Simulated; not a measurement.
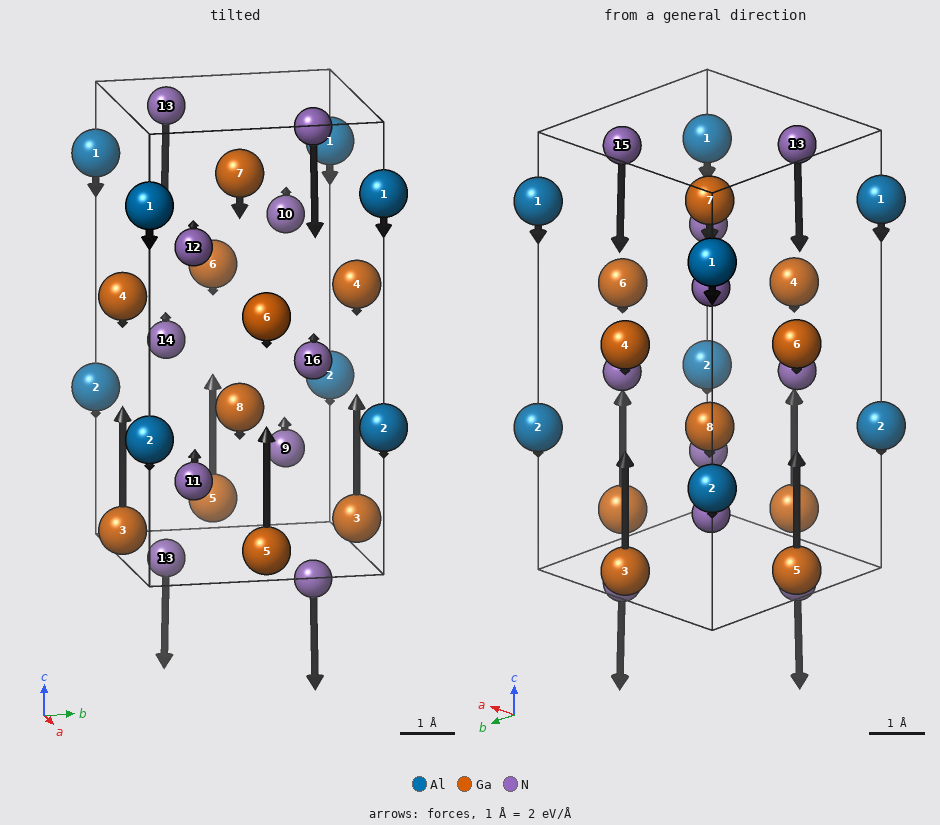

Crystal structure, spheres-only style, seen slightly off an axis and from a general direction. Atoms at the boundary of the simulation cell (the box) are drawn once for each face, edge or corner they touch. The arrows are the computed forces on the atoms.

System: AlGa$_{3}$N$_{4}$. Level of theory and settings: DFT PBEsol, scalar-relativistic, plane waves, PAW, an energy cutoff of 420 eV, a 6×6×3 k-point grid, Gaussian smearing of 0.05 eV, no spin polarisation.

Would an optimiser stop at this geometry?

No. The atoms still feel forces of up to about 3.9 eV/Å, far above a usual threshold of 0.01 to 0.03 eV/Å.

The cell started as a structure listed in the Materials Project. The crystal was then opened or pressed together across a cut. The program was used for an electronic-structure calculation on it.

Timing: the PBEsol single point behind this (16 atoms in its input) took 18 s (wall time) on 2 threads of Arm Neoverse V1, with a peak memory of 0.56 GiB. The host was shared with other jobs. The program was a development build.
